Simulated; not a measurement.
```
Cu Mn Al
1.0
     0.00000    2.73718    0.00000
    -2.73718    0.00000    0.00000
     1.36859   -1.36859    8.51894
Cu Mn Al
1 2 2
Direct
  0.00075 0.98955 0.97626
  0.39102 0.38118 0.77075
  0.81271 0.82618 0.62035
  0.21001 0.20246 0.43451
  0.57295 0.59494 0.17762
```

Space group P1; a structure from a database of computed crystals, not necessarily the ambient phase; changed on purpose from its base cell (atoms moved at random by about 0.05 A); not relaxed (largest force 0.7 eV/Å); the program warned that a starting moment wasn't kept; spin-polarised.

These are results of an electronic-structure code, Kohn-Sham DFT of a periodic cell, PBEsol, built-in PAW, not measurements.

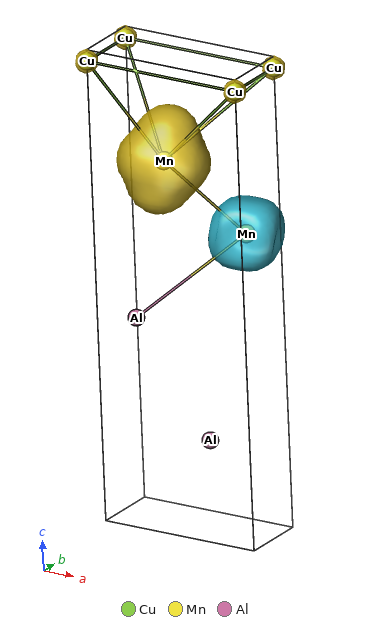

Mn2Al2Cu. Isosurfaces of the spin density (up minus down) at +0.1 (yellow) and −0.1 e/Å³ (cyan), seen slightly off an axis. Sticks mark near contacts.

In a PAW calculation such maps are meaningful between the atoms, not at the nuclei.

### Describe the spin distribution.

The largest spin moments sit on Mn: +1.2 μB and −0.5 μB in one cell of 5 atoms: ferrimagnetic (opposed moments on unlike sites) in this solution. The cell of the calculation (5 atoms) carries 0.9 μB of net spin moment.
